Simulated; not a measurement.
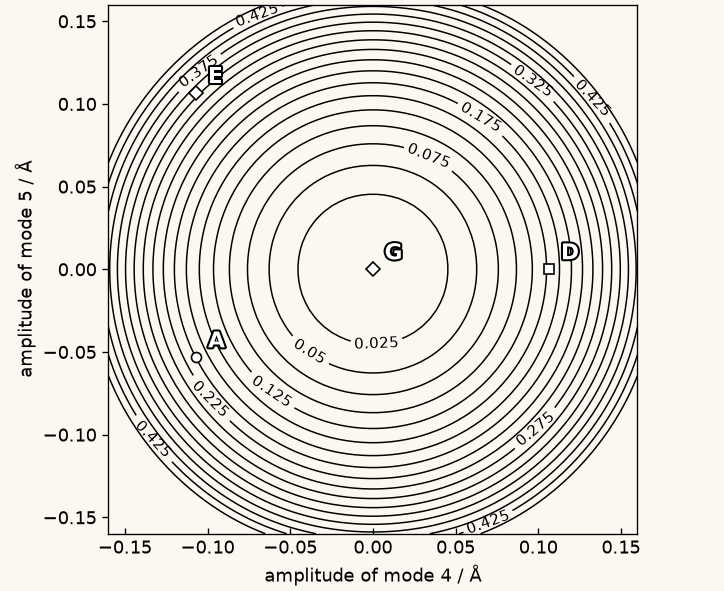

MoS₂ (R-3m, No. 166; 3 atoms in the cell). 
- The energy is mapped over two normal modes frozen in (zone-centre modes of the 3-atom cell of this scan).
- The first coordinate is: amplitude of mode 4 (244 cm⁻¹), largest displacement; the second: amplitude of mode 5 (244 cm⁻¹), largest displacement.
- Nothing is relaxed (the cell and all other modes fixed).
- Grid: 7 × 7 points; 16 points were computed and 33 follow by symmetry.
- Points are written as (first, second).
- All energies are given in eV per cell relative to the lowest grid point.
- All numbers below come from DFT PBEsol+D3(BJ), scalar-relativistic, plane waves, PAW. Settings: cutoff 420 eV, k-mesh 15×15×15, gaussian smearing 0.15 eV, no spin polarisation.

Drawn: contour lines labelled in eV (none above 0.45), lettered points. Between grid points the surface is interpolated.

> What kind of point is each of A, D, E, G: minimum, saddle, maximum or slope?

A: on a slope; D: on a slope; E: on a slope; G: minimum. (In these two coordinates alone; a stationary point may lie a little off the grid point.)

> Rank the lettered points by energy, lowest first.

G (0.000 eV), D (0.155 eV), A (0.198 eV), E (0.334 eV).

PAW datasets: the set soft_1.

Timing: the run behind this (3 atoms in its input) took 27 min of wall time on 2 threads of Arm Neoverse N1. Launch command: `dft run input.yaml --threads 2 --pin off --max-ram 4096MiB --backend cpu --events-out ev --progress --plain --runs-dir out`. The host was shared, and the program was a development build.
